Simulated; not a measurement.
HPt4 (slab)

Input file:

```
crystal:
  lattice:
    - [2.7704872841, 0.0, 0.0]
    - [0.0, 2.7704872841, 0.0]
    - [0.0, 0.0, 24.8770910374]
  atoms:
    - { symbol: Pt, position: [0.5, 0.5, 0.3416798205] }
    - { symbol: Pt, position: [0.0, 0.0, 0.4204281896] }
    - { symbol: Pt, position: [0.5, 0.5, 0.4982057973] }
    - { symbol: Pt, position: [0.0, 0.0, 0.5745140848] }
    - { symbol: H, position: [0.0, 0.0, 0.6420460964] }
basis:
  ecutwfc: 420
kpoints:
  mp_grid: { grid: [10, 10, 1] }
hamiltonian:
  xc: pbesol
scf:
  occupations: { method: gaussian, width: 0.1 }
output:
  forces: true
  eigenvalues: true
  write_density: true
  write_potential: true
  elf: true
  volumetric_format: npy
relax:
  adjacent_minimum: "off"
  f_tol: 0.03
  max_steps: 70
  constraints: [{ sites: [0, 1] }]
efield:
  axis: 3
  dipole_correction: true
  ramp_width: 0.04
```

Launched as:

```sh
dft run input.yaml --threads 2 --pin off --max-ram 5120MiB --backend cpu --events-out ev --progress --plain --runs-dir out
```

The fields are those of the run's last geometry, not of the input's.

Relaxed with some atoms held in place (force components of up to 0.4 eV/Å remain on those); computed without spin polarisation.

Theory: DFT PBEsol, scalar-relativistic, plane waves, PAW.

Core electrons are frozen (PAW), and the valence fields are smoothed inside the atomic spheres.

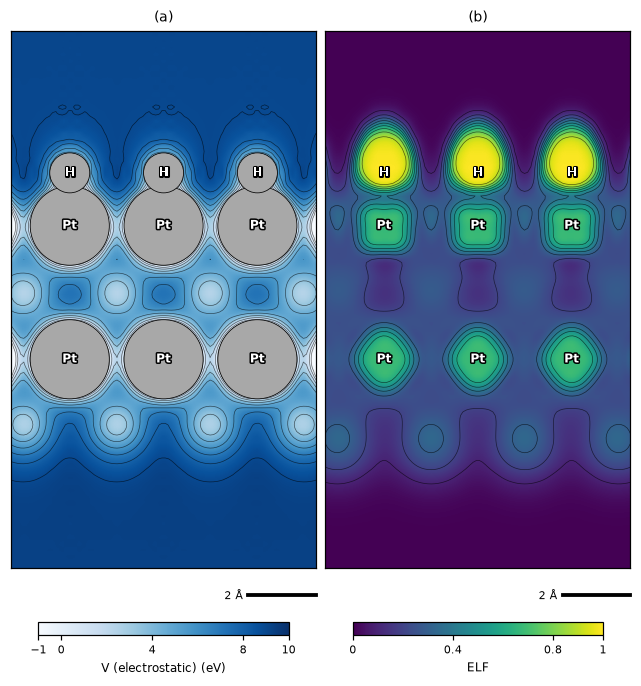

Figure 1. (a) electrostatic potential (local pseudopotential plus Hartree) felt by an electron; (b) ELF on the (010) plane of the calculation cell, a cut from vacuum to vacuum. Grey discs cover the atomic cores in the potential map.

**What do the fields say about this system?**

- Atoms in the plane: Pt and H.
- Pt–H (1.56 Å): the ELF climbs to about 1 towards the hydrogen.
- Pt–Pt (2.77 Å): the ELF is about 0.30 at the midpoint: no localised pair shows between them.
- The features right at Pt lie inside the PAW spheres, where the map follows smoothed inner orbitals and isn't to be read closely.
- Outside the cores the potential energy rises away from the atoms and is highest in the vacuum; its zero is arbitrary.

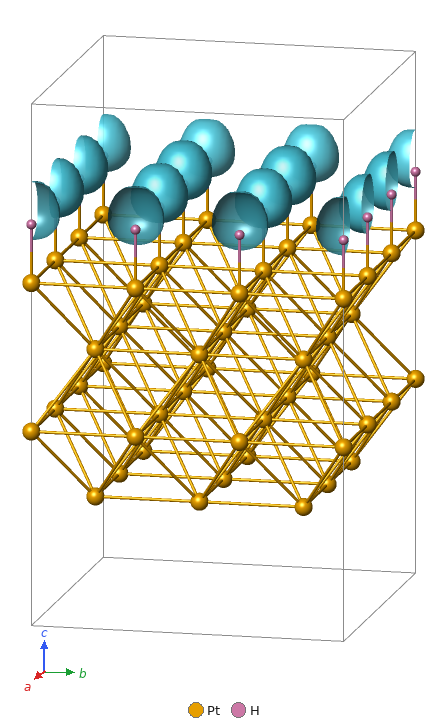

Figure 2. Isosurface of the ELF at 0.8 (cyan), seen slightly off an axis. Core shells and regions of very low density are left out. Sticks mark near contacts.

**Identify the bonds, lone pairs and shells in this picture.**

The ELF exceeds this value in one region around a hydrogen nucleus, counted in one cell of 5 atoms. Counts are for one cell; the picture repeats the cell along the surface.

**Metal or insulator at this level of theory?**

It has no gap at the Fermi level at this level of theory.

Run time: the PBEsol relaxation behind this (5 atoms in its input) needed 31 s on 2 threads of Arm Neoverse V2, with a peak memory of 0.47 GiB. The host was shared, so the time is rough. The program was a development build.
